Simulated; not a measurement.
System: TiCo₃, space group Pm-3m (No. 221).

Structure:
```yaml
crystal:
  lattice:
    - [3.60473, 0.00000, 0.00000]
    - [0.00000, 3.60473, 0.00000]
    - [0.00000, 0.00000, 3.60473]
  atoms:
    - { symbol: Ti, position: [0.00000, 0.00000, 0.00000] }
    - { symbol: Co, position: [0.00000, 0.50000, 0.50000] }
    - { symbol: Co, position: [0.50000, 0.00000, 0.50000] }
    - { symbol: Co, position: [0.50000, 0.50000, 0.00000] }
```

Input of one of the runs behind the figure:
```
crystal:
  lattice:
    - [3.6047343703, 0.0, 0.0]
    - [0.0, 3.6047343703, 0.0]
    - [0.0, 0.0, 3.6047343703]
  atoms:
    - { symbol: Ti, position: [0.0, 0.0, 0.0], spin: -0.43 }
    - { symbol: Co, position: [0.0, 0.5, 0.5], spin: 1.22 }
    - { symbol: Co, position: [0.5, 0.0, 0.5], spin: 1.22 }
    - { symbol: Co, position: [0.5, 0.5, 0.0], spin: 1.22 }
basis:
  ecutwfc: 420
kpoints:
  mp_grid: { grid: [14, 14, 14] }
hamiltonian:
  xc: pbe
scf:
  occupations: { method: gaussian, width: 0.1 }
output:
  forces: true
  stress: true
  eigenvalues: true
  populations: true
magnetization:
  spin_polarized: true
```

Command:
```bash
dft run input.yaml --threads 1 --pin off --max-ram 2560MiB --backend cpu --events-out ev --progress --plain --runs-dir out
```

Computed with an electronic-structure code: energy, stress and cell of a relaxed crystal along a series of strains, atoms and what the cell freedom names relaxed within the symmetry; plane waves with PAW datasets, Γ-centred k mesh; energies extrapolated to zero smearing. Level: PBE, collinear spin. The state reached is ferrimagnetic.

- wave cutoff: 420 eV
- k mesh: 14×14×14
- occupations: Gaussian
- smearing width: 0.1 eV
- strain kind: biaxial in the ab plane
- cell freedom: length and tilt of c free

Describe the result: the energy change and volume change against strain. The strain takes the values −3, −2, −1, 0, 1, 2, 3 %.

The energy rises on both sides of the starting structure, which is therefore the lowest of these points. The energy change is 17.09 meV/atom at strain −3 % and 12.38 meV/atom at 3 %; the lowest computed point is at strain 0 % (0.00 meV/atom), and no other minimum shows. The volume change rises from −2.31 % at strain −3 % to 1.92 % at 3 %. The solid is metallic at every point.

| strain (%) | energy change (meV/atom) | volume change (%) |
| --- | --- | --- |
| −3 | 17.09 | −2.31 |
| −2 | 7.52 | −1.53 |
| −1 | 1.87 | −0.73 |
| 0 | 0.00 | 0.00 |
| 1 | 1.51 | 0.79 |
| 2 | 5.88 | 1.43 |
| 3 | 12.38 | 1.92 |

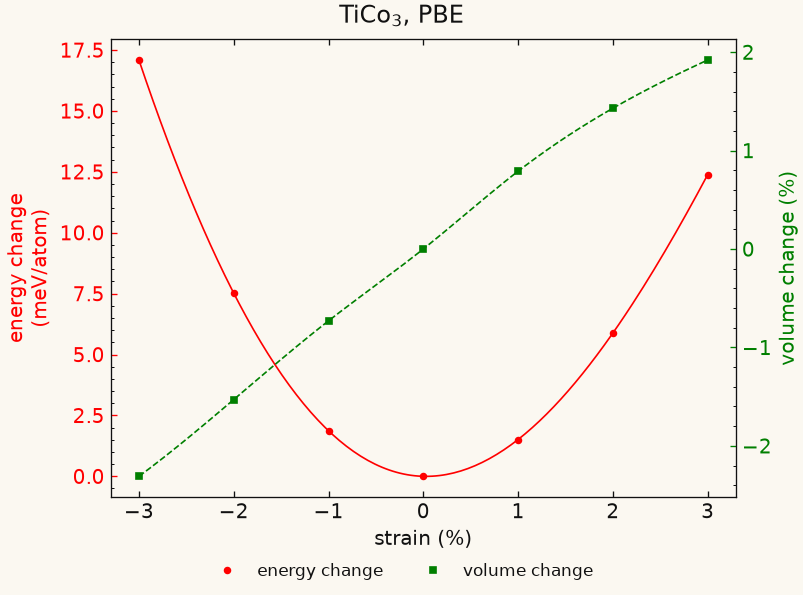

Limits of the calculation: given cell holds a small stress on this mesh.

Wall time of the runs with 4 atoms in the input: PBE single point, 17 s; PBE cell relaxation (6 runs), 2 to 3.4 min each. They ran on one thread of AMD EPYC 9R45 (Zen 5). This isn't a like-for-like benchmark. The hosts were shared, so the times are rough. The program was a development build.
